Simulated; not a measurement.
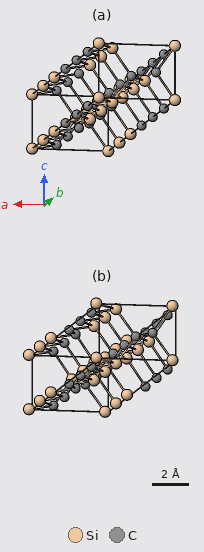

The structure of an interface cell of composition SiC before (top) and after (bottom) a relaxation, at one scale.

Style: ball-and-stick. Shown: the cell of the calculation, reduced to other axes, from a free direction. Lengths and directions refer to the drawn axes.

Case: antiphase boundary on (1 1 0), species swapped.

All numbers below come from DFT PBEsol, scalar-relativistic, plane waves, PAW. Set-up: plane-wave cutoff 420 eV; k-point mesh 10 × 6 × 2; occupations gaussian; smearing width 0.05 eV; no spin polarisation; cell relaxed at fixed a, b, alpha, beta, gamma; force threshold 0.02 eV/Å; at most 45 steps.

What changed between the two?

Over 4 accepted moves (6 points after the start) the energy falls by 4.396 eV per cell of the calculation. The largest force component goes from 8.3 to 0.011 eV/Å. The pressure goes from 8.46 to 1.31 GPa. The line search rejected the trial step at point 2 of the run, counted from 0. The SCF was repeated once at an unchanged geometry on a basis and grid sized afresh for the cell, which shifted the energy by 3.9 meV per cell of the calculation at most. The largest moves relative to the cell, 0.22 Å, are those of Si atoms. Largest moves by element: Si 0.22 Å, C 0.22 Å. The volume changes by +0.9 %, with a unchanged at 4.357 Å, b 18.485 → 18.643 Å (+0.9 %), c unchanged at 3.081 Å. Near-neighbour distances that change, for instance: Si–Si 1.887 → 2.301 Å, C–C 1.887 → 1.608 Å, C–Si 1.887 → 1.921 Å, C–Si 1.887 → 1.870 Å. Among the angles between lasting bonds that change: C–Si–Si 109.5° → 104.2°, Si–C–Si 109.5° → 105.4°, C–Si–C 109.5° → 113.4°. Cost: 6 min on 2 threads of AMD EPYC 7R43 64-Core Processor (Zen 3) (shared host), peak memory 1.1 GiB.
